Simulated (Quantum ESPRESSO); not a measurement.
**Projected density-of-states run, with input and output: NiPt (part 2 of 3)**

The same run, continued: NiPt (P1, 2 atoms in the cell); Kohn-Sham DFT of a periodic cell, PBEsol, DFT+U, GBRV 1.5 PBEsol, spin-polarised (Quantum ESPRESSO 7.5); cutoff 612.26 eV, 5×5×5 k-mesh, fermi-dirac of 0.2 eV, collinear spins. The structure derives from a Materials Project entry.

Geometry of the input (Å; fractional positions):
```
1.2271  0.7606  4.1751
-1.3423  0.8861  4.1888
0.0511  -1.6662  4.1856
Ni 1.0000  0.9982  0.0035
Pt 0.5000  0.5018  0.4965
```

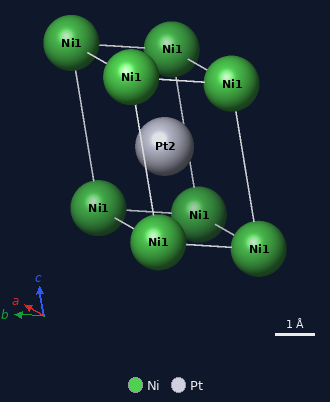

Fig. 1: The input geometry (spheres-only view of the reduced cell, seen at an oblique angle; atoms are numbered from 1 in the order of the input). An atom can appear more than once, as a periodic image.

Log, continued
```
       0.000  0.000  1.000  0.000  0.000
       0.000  0.000  0.000  1.000  0.000
       0.000  0.000  0.000  0.000  1.000
     occupation matrix ns (before diag.):
       0.950  0.000  0.000  0.000  0.000
       0.000  0.950  0.000  0.000  0.000
       0.000  0.000  0.950  0.000  0.000
       0.000  0.000  0.000  0.950  0.000
       0.000  0.000  0.000  0.000  0.950

     Number of occupied Hubbard levels =   17.5000

     Atomic wfc used for Hubbard projectors are orthogonalized

     Starting wfcs are   25 randomized atomic wfcs +    3 random wfcs

     Self-consistent Calculation

     iteration #  1     ecut=    45.00 Ry     beta= 0.30
     Davidson diagonalization with overlap
     ethr =  1.00E-02,  avg # of iterations =  5.6

     =================== HUBBARD OCCUPATIONS ===================
     ------------------------ ATOM    1 ------------------------
     Tr[ns(  1)] (up, down, total) =   3.19867  1.68623  4.88489
     Atomic magnetic moment for atom   1 =   1.51244
     SPIN  1
     eigenvalues:
       0.566  0.576  0.625  0.659  0.773
     eigenvectors (columns):
       0.806 -0.480  0.174  0.110  0.278
       0.093  0.327  0.827  0.293 -0.339
      -0.105 -0.347  0.366 -0.835 -0.193
      -0.575 -0.536  0.321  0.341  0.404
       0.025  0.505  0.222 -0.296  0.779
     occupation matrix ns (before diag.):
       0.587 -0.010 -0.014  0.033  0.042
      -0.010  0.639  0.008 -0.005 -0.050
      -0.014  0.008  0.647 -0.034 -0.005
       0.033 -0.005 -0.034  0.619  0.057
       0.042 -0.050 -0.005  0.057  0.705
     SPIN  2
     eigenvalues:
       0.274  0.287  0.351  0.376  0.399
     eigenvectors (columns):
      -0.057  0.010  0.888  0.416  0.190
      -0.868 -0.027 -0.254  0.427 -0.007
       0.114 -0.951 -0.091  0.121  0.245
      -0.063 -0.273  0.214 -0.033 -0.935
      -0.477 -0.143  0.306 -0.793  0.171
     occupation matrix ns (before diag.):
       0.356  0.001  0.005 -0.009 -0.009
       0.001  0.298  0.007 -0.005 -0.041
       0.005  0.007  0.295 -0.027 -0.005
      -0.009 -0.005 -0.027  0.388 -0.012
      -0.009 -0.041 -0.005 -0.012  0.349
     ------------------------ ATOM    2 ------------------------
     Tr[ns(  2)] (up, down, total) =   4.48652  4.42635  8.91287
     Atomic magnetic moment for atom   2 =   0.06017
     SPIN  1
     eigenvalues:
       0.844  0.863  0.906  0.923  0.950
     eigenvectors (columns):
       0.012  0.021  0.771  0.553 -0.315
       0.359  0.810 -0.055  0.256  0.384
      -0.710  0.381  0.377 -0.415  0.191
      -0.551  0.216 -0.511  0.513 -0.355
       0.252  0.390 -0.014 -0.439 -0.769
     occupation matrix ns (before diag.):
       0.916 -0.004 -0.006  0.010  0.006
      -0.004  0.878  0.004  0.001 -0.034
      -0.006  0.004  0.873 -0.035  0.002
       0.010  0.001 -0.035  0.895  0.013
       0.006 -0.034  0.002  0.013  0.925
     SPIN  2
     eigenvalues:
       0.831  0.862  0.877  0.910  0.946
     eigenvectors (columns):
      -0.112  0.090  0.737 -0.562  0.347
      -0.291 -0.832 -0.001 -0.301 -0.365
       0.670 -0.293  0.525  0.392 -0.190
       0.633 -0.208 -0.425 -0.486  0.373
      -0.233 -0.414  0.003  0.452  0.756
     occupation matrix ns (before diag.):
       0.895 -0.004 -0.008  0.021  0.009
      -0.004  0.875  0.006  0.001 -0.032
      -0.008  0.006  0.863 -0.032  0.001
       0.021  0.001 -0.032  0.875  0.018
       0.009 -0.032  0.001  0.018  0.918

     Number of occupied Hubbard levels =   13.7978

     negative rho (up, down):  9.350E-02 9.325E-02

     total energy              =    -548.15405593 Ry
     estimated scf accuracy    <      20.55295265 Ry

     total magnetization       =     1.53 Bohr mag/cell
     absolute magnetization    =     1.59 Bohr mag/cell

     iteration #  2     ecut=    45.00 Ry     beta= 0.30
     Davidson diagonalization with overlap
     ethr =  1.00E-02,  avg # of iterations =  2.8

     negative rho (up, down):  9.036E-02 9.012E-02

     total energy              =    -551.70028113 Ry
     estimated scf accuracy    <      16.47144759 Ry

     total magnetization       =     0.09 Bohr mag/cell
     absolute magnetization    =     0.09 Bohr mag/cell

     iteration #  3     ecut=    45.00 Ry     beta= 0.30
     Davidson diagonalization with overlap
     ethr =  1.00E-02,  avg # of iterations =  2.0

     negative rho (up, down):  8.954E-02 8.892E-02

     total energy              =    -553.17624513 Ry
     estimated scf accuracy    <       0.15878309 Ry

     total magnetization       =     1.13 Bohr mag/cell
     absolute magnetization    =     1.21 Bohr mag/cell

     iteration #  4     ecut=    45.00 Ry     beta= 0.30
     Davidson diagonalization with overlap
     ethr =  4.67E-04,  avg # of iterations =  2.4

     negative rho (up, down):  8.878E-02 8.736E-02

     total energy              =    -553.22541219 Ry
     estimated scf accuracy    <       0.06977400 Ry

     total magnetization       =     1.29 Bohr mag/cell
     absolute magnetization    =     1.38 Bohr mag/cell

     iteration #  5     ecut=    45.00 Ry     beta= 0.30
     Davidson diagonalization with overlap
     ethr =  2.05E-04,  avg # of iterations =  1.4

     negative rho (up, down):  8.855E-02 8.686E-02

     total energy              =    -553.21707044 Ry
     estimated scf accuracy    <       0.58157771 Ry

     total magnetization       =     0.72 Bohr mag/cell
     absolute magnetization    =     0.88 Bohr mag/cell

     iteration #  6     ecut=    45.00 Ry     beta= 0.30
     Davidson diagonalization with overlap
     ethr =  2.05E-04,  avg # of iterations =  1.4

     negative rho (up, down):  8.854E-02 8.667E-02

     total energy              =    -553.24522902 Ry
     estimated scf accuracy    <       0.01021182 Ry

     total magnetization       =     1.17 Bohr mag/cell
     absolute magnetization    =     1.32 Bohr mag/cell

     iteration #  7     ecut=    45.00 Ry     beta= 0.30
     Davidson diagonalization with overlap
     ethr =  3.00E-05,  avg # of iterations =  2.1

     negative rho (up, down):  8.875E-02 8.644E-02

     total energy              =    -553.24676423 Ry
     estimated scf accuracy    <       0.00475092 Ry

     total magnetization       =     1.21 Bohr mag/cell
     absolute magnetization    =     1.35 Bohr mag/cell

     iteration #  8     ecut=    45.00 Ry     beta= 0.30
     Davidson diagonalization with overlap
     ethr =  1.40E-05,  avg # of iterations =  1.9

     negative rho (up, down):  8.885E-02 8.625E-02

     total energy              =    -553.24976884 Ry
     estimated scf accuracy    <       0.00565377 Ry

     total magnetization       =     1.31 Bohr mag/cell
     absolute magnetization    =     1.47 Bohr mag/cell

     iteration #  9     ecut=    45.00 Ry     beta= 0.30
     Davidson diagonalization with overlap
     ethr =  1.40E-05,  avg # of iterations =  1.0

     negative rho (up, down):  8.896E-02 8.608E-02

     total energy              =    -553.25132892 Ry
     estimated scf accuracy    <       0.00565374 Ry

     total magnetization       =     1.35 Bohr mag/cell
     absolute magnetization    =     1.51 Bohr mag/cell

     iteration # 10     ecut=    45.00 Ry     beta= 0.30
     Davidson diagonalization with overlap
     ethr =  1.40E-05,  avg # of iterations =  1.0

     negative rho (up, down):  8.907E-02 8.599E-02

     total energy              =    -553.25252797 Ry
     estimated scf accuracy    <       0.00260256 Ry

     total magnetization       =     1.38 Bohr mag/cell
     absolute magnetization    =     1.54 Bohr mag/cell

     iteration # 11     ecut=    45.00 Ry     beta= 0.30
     Davidson diagonalization with overlap
     ethr =  7.65E-06,  avg # of iterations =  1.2

     negative rho (up, down):  8.914E-02 8.591E-02

     total energy              =    -553.25340696 Ry
     estimated scf accuracy    <       0.00032786 Ry

     total magnetization       =     1.41 Bohr mag/cell
     absolute magnetization    =     1.58 Bohr mag/cell

     iteration # 12     ecut=    45.00 Ry     beta= 0.30
     Davidson diagonalization with overlap
     ethr =  9.64E-07,  avg # of iterations =  2.2

     negative rho (up, down):  8.910E-02 8.591E-02

     total energy              =    -553.25341657 Ry
     estimated scf accuracy    <       0.00015913 Ry

     total magnetization       =     1.44 Bohr mag/cell
     absolute magnetization    =     1.60 Bohr mag/cell

     iteration # 13     ecut=    45.00 Ry     beta= 0.30
     Davidson diagonalization with overlap
     ethr =  4.68E-07,  avg # of iterations =  1.4

     negative rho (up, down):  8.915E-02 8.587E-02

     total energy              =    -553.25361546 Ry
     estimated scf accuracy    <       0.00013033 Ry

     total magnetization       =     1.42 Bohr mag/cell
     absolute magnetization    =     1.59 Bohr mag/cell

     iteration # 14     ecut=    45.00 Ry     beta= 0.30
     Davidson diagonalization with overlap
     ethr =  3.83E-07,  avg # of iterations =  1.1

     negative rho (up, down):  8.920E-02 8.581E-02

     total energy              =    -553.25367621 Ry
     estimated scf accuracy    <       0.00008427 Ry

     total magnetization       =     1.44 Bohr mag/cell
     absolute magnetization    =     1.60 Bohr mag/cell

     iteration # 15     ecut=    45.00 Ry     beta= 0.30
     Davidson diagonalization with overlap
     ethr =  2.48E-07,  avg # of iterations =  1.5

     negative rho (up, down):  8.920E-02 8.581E-02

     total energy              =    -553.25374809 Ry
     estimated scf accuracy    <       0.00002239 Ry

     total magnetization       =     1.46 Bohr mag/cell
     absolute magnetization    =     1.62 Bohr mag/cell

     iteration # 16     ecut=    45.00 Ry     beta= 0.30
     Davidson diagonalization with overlap
     ethr =  6.59E-08,  avg # of iterations =  1.5

     negative rho (up, down):  8.922E-02 8.579E-02

     total energy              =    -553.25380324 Ry
     estimated scf accuracy    <       0.00003073 Ry

     total magnetization       =     1.45 Bohr mag/cell
     absolute magnetization    =     1.62 Bohr mag/cell

     iteration # 17     ecut=    45.00 Ry     beta= 0.30
     Davidson diagonalization with overlap
     ethr =  6.59E-08,  avg # of iterations =  1.2

     negative rho (up, down):  8.924E-02 8.578E-02

     total energy              =    -553.25379113 Ry
     estimated scf accuracy    <       0.00001868 Ry

     total magnetization       =     1.46 Bohr mag/cell
     absolute magnetization    =     1.62 Bohr mag/cell

     iteration # 18     ecut=    45.00 Ry     beta= 0.30
     Davidson diagonalization with overlap
     ethr =  5.50E-08,  avg # of iterations =  1.9

     negative rho (up, down):  8.925E-02 8.577E-02

     total energy              =    -553.25384821 Ry
     estimated scf accuracy    <       0.00001566 Ry

     total magnetization       =     1.46 Bohr mag/cell
     absolute magnetization    =     1.63 Bohr mag/cell

     iteration # 19     ecut=    45.00 Ry     beta= 0.30
     Davidson diagonalization with overlap
     ethr =  4.60E-08,  avg # of iterations =  1.5

     negative rho (up, down):  8.923E-02 8.578E-02

     total energy              =    -553.25371327 Ry
     estimated scf accuracy    <       0.00001527 Ry

     total magnetization       =     1.46 Bohr mag/cell
     absolute magnetization    =     1.63 Bohr mag/cell

     iteration # 20     ecut=    45.00 Ry     beta= 0.30
     Davidson diagonalization with overlap
     ethr =  4.49E-08,  avg # of iterations =  2.0

     negative rho (up, down):  8.923E-02 8.578E-02

     total energy              =    -553.25387548 Ry
     estimated scf accuracy    <       0.00000253 Ry

     total magnetization       =     1.45 Bohr mag/cell
     absolute magnetization    =     1.61 Bohr mag/cell

     iteration # 21     ecut=    45.00 Ry     beta= 0.30
     Davidson diagonalization with overlap
     ethr =  7.45E-09,  avg # of iterations =  2.1

     negative rho (up, down):  8.922E-02 8.579E-02

     total energy              =    -553.25391659 Ry
     estimated scf accuracy    <       0.00000161 Ry

     total magnetization       =     1.45 Bohr mag/cell
     absolute magnetization    =     1.61 Bohr mag/cell

     iteration # 22     ecut=    45.00 Ry     beta= 0.30
     Davidson diagonalization with overlap
     ethr =  4.73E-09,  avg # of iterations =  1.7

     negative rho (up, down):  8.922E-02 8.579E-02

     total energy              =    -553.25391762 Ry
     estimated scf accuracy    <       0.00000185 Ry

     total magnetization       =     1.45 Bohr mag/cell
     absolute magnetization    =     1.61 Bohr mag/cell

     iteration # 23     ecut=    45.00 Ry     beta= 0.30
     Davidson diagonalization with overlap
     ethr =  4.73E-09,  avg # of iterations =  1.5

     negative rho (up, down):  8.922E-02 8.579E-02

     total energy              =    -553.25391528 Ry
     estimated scf accuracy    <       0.00000069 Ry

     total magnetization       =     1.45 Bohr mag/cell
     absolute magnetization    =     1.61 Bohr mag/cell

     iteration # 24     ecut=    45.00 Ry     beta= 0.30
     Davidson diagonalization with overlap
     ethr =  2.03E-09,  avg # of iterations =  2.0

     negative rho (up, down):  8.921E-02 8.580E-02

     total energy              =    -553.25392184 Ry
     estimated scf accuracy    <       0.00000057 Ry

     total magnetization       =     1.45 Bohr mag/cell
     absolute magnetization    =     1.61 Bohr mag/cell

     iteration # 25     ecut=    45.00 Ry     beta= 0.30
     Davidson diagonalization with overlap
     ethr =  1.67E-09,  avg # of iterations =  1.5

     negative rho (up, down):  8.921E-02 8.580E-02

     total energy              =    -553.25391644 Ry
     estimated scf accuracy    <       0.00000043 Ry

     total magnetization       =     1.45 Bohr mag/cell
     absolute magnetization    =     1.61 Bohr mag/cell

     iteration # 26     ecut=    45.00 Ry     beta= 0.30
     Davidson diagonalization with overlap
     ethr =  1.25E-09,  avg # of iterations =  2.0

     negative rho (up, down):  8.921E-02 8.580E-02

     total energy              =    -553.25392400 Ry
     estimated scf accuracy    <       0.00000036 Ry

     total magnetization       =     1.45 Bohr mag/cell
     absolute magnetization    =     1.61 Bohr mag/cell

     iteration # 27     ecut=    45.00 Ry     beta= 0.30
     Davidson diagonalization with overlap
     ethr =  1.07E-09,  avg # of iterations =  1.5

     negative rho (up, down):  8.921E-02 8.580E-02

     total energy              =    -553.25392264 Ry
     estimated scf accuracy    <       0.00000027 Ry

     total magnetization       =     1.45 Bohr mag/cell
     absolute magnetization    =     1.61 Bohr mag/cell

     iteration # 28     ecut=    45.00 Ry     beta= 0.30
     Davidson diagonalization with overlap
     ethr =  7.81E-10,  avg # of iterations =  2.0

     negative rho (up, down):  8.921E-02 8.580E-02

     total energy              =    -553.25392347 Ry
     estimated scf accuracy    <       0.00000021 Ry

     total magnetization       =     1.45 Bohr mag/cell
     absolute magnetization    =     1.61 Bohr mag/cell

     iteration # 29     ecut=    45.00 Ry     beta= 0.30
     Davidson diagonalization with overlap
     ethr =  6.31E-10,  avg # of iterations =  2.0

     negative rho (up, down):  8.921E-02 8.580E-02

     total energy              =    -553.25392670 Ry
     estimated scf accuracy    <       0.00000017 Ry

     total magnetization       =     1.45 Bohr mag/cell
     absolute magnetization    =     1.61 Bohr mag/cell

     iteration # 30     ecut=    45.00 Ry     beta= 0.30
     Davidson diagonalization with overlap
     ethr =  5.06E-10,  avg # of iterations =  1.5

     negative rho (up, down):  8.922E-02 8.579E-02

     total energy              =    -553.25392587 Ry
     estimated scf accuracy    <       0.00000008 Ry

     total magnetization       =     1.45 Bohr mag/cell
     absolute magnetization    =     1.61 Bohr mag/cell

     iteration # 31     ecut=    45.00 Ry     beta= 0.30
     Davidson diagonalization with overlap
     ethr =  2.30E-10,  avg # of iterations =  2.0

     negative rho (up, down):  8.922E-02 8.579E-02

     total energy              =    -553.25392731 Ry
     estimated scf accuracy    <       0.00000004 Ry

     total magnetization       =     1.45 Bohr mag/cell
     absolute magnetization    =     1.61 Bohr mag/cell

     iteration # 32     ecut=    45.00 Ry     beta= 0.30
     Davidson diagonalization with overlap
     ethr =  1.28E-10,  avg # of iterations =  1.5
```

The Quantum ESPRESSO run behind this (2 atoms in its input) took 12 min on one thread of Intel Xeon Platinum 8259CL (Skylake/Cascade Lake). The host was shared, so the time is rough.
